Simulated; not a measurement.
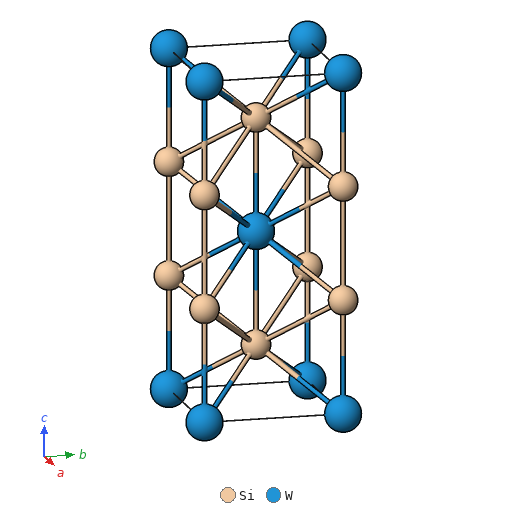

System: Si₂W, space group I4/mmm (No. 139). The picture shows the conventional cell.

Structure:
```cif
data_structure
_symmetry_space_group_name_H-M 'P 1'
_symmetry_Int_Tables_number 1
_cell_length_a 4.4358
_cell_length_b 4.4358
_cell_length_c 4.4358
_cell_angle_alpha 138.645
_cell_angle_beta 138.645
_cell_angle_gamma 59.916
_cell_volume 37.71
loop_
_atom_site_label
_atom_site_type_symbol
_atom_site_fract_x
_atom_site_fract_y
_atom_site_fract_z
_atom_site_occupancy
Si1 Si 0.33317 0.33317 0.00000 1
Si2 Si 0.66683 0.66683 0.00000 1
W1 W 0.00000 0.00000 0.00000 1
```

Calculation: harmonic phonon frequencies at the zone centre with atoms at rest in the given cell, without the long-range term of polar modes, the three translations left out, imaginary frequencies are negative; plane waves with PAW datasets, Γ-centred k mesh. Level: PBE, no spin polarisation.

- wave cutoff: 420 eV
- k mesh: 18×18×18
- occupations: Fermi–Dirac
- smearing width: 0.15 eV
- pressure: 22 GPa
- phonon method: linear response

Predict the zone-centre optical phonon frequencies (the three acoustic modes are left out).

No frequency is imaginary, so the structure is stable to these displacements (zone-boundary modes weren't tested here). The highest mode lies at 484.3 cm⁻¹. The optical modes lie at 298.4 (×2), 348.8, 384.6 (×2), 484.3 cm⁻¹.

```csv
frequency (cm⁻¹)
298.4
298.4
348.8
384.6
384.6
484.3
```

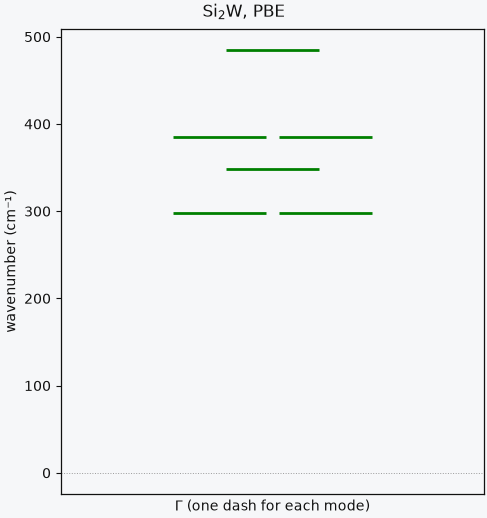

Limits of the calculation: metal sensitive to the k mesh.

The PBE phonon run behind this needed 4.4 min of wall time on one thread of Intel Xeon Platinum 8259CL (Skylake/Cascade Lake), with a peak memory of 1.8 GiB. Launch command: `dft run input.yaml --threads 1 --pin off --max-ram 3072MiB --backend cpu --events-out ev --progress --plain --runs-dir out`. The host was shared, so the time is rough. The program was a development build.
